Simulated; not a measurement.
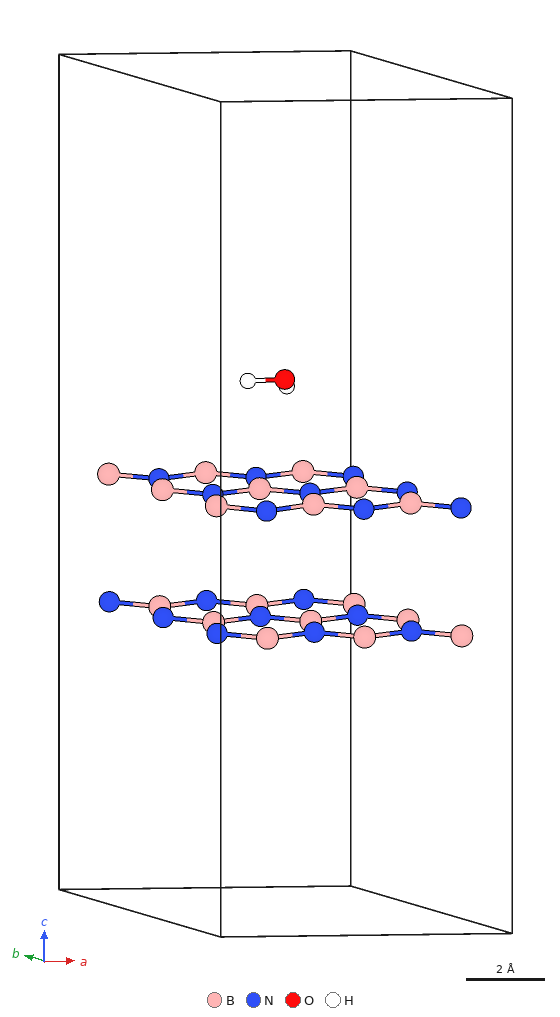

Ball-and-stick representation of a periodic structure, projected from the side at a slight tilt. The edges of the simulation cell are marked. Finite groups of bonded atoms are drawn whole.

B18H2N18O, a = 7.52 Å, b = 7.52 Å, c = 21.91 Å, α = 90.00°, β = 90.00°, γ = 120.00°.

Method used: DFT PBE+D3(BJ), scalar-relativistic, plane waves, PAW. It ran with a 420 eV plane-wave basis, a 3×3×1 k-point grid, Gaussian smearing of 0.05 eV, no spin polarisation.

> Predict the gap.

An insulator at this level, with a gap of 4.47 eV on the k-mesh (the true edges may lie between mesh points, so the gap can be somewhat smaller).

The cell started as a structure as deposited in the Crystallography Open Database, from which, or from its relaxed cell, a slab was cut and an adsorbate added. The atoms were relaxed in a fixed cell with DFT PBE+D3(BJ), scalar-relativistic, plane waves, PAW, but for 18 held in place.

The PBE+D3(BJ) relaxation behind this (39 atoms in its input) took 6.1 min of wall time on 4 threads of Intel Xeon Platinum 8488C (Sapphire Rapids), with a peak memory of 2.7 GiB. The host was shared with other jobs. The program was a development build.
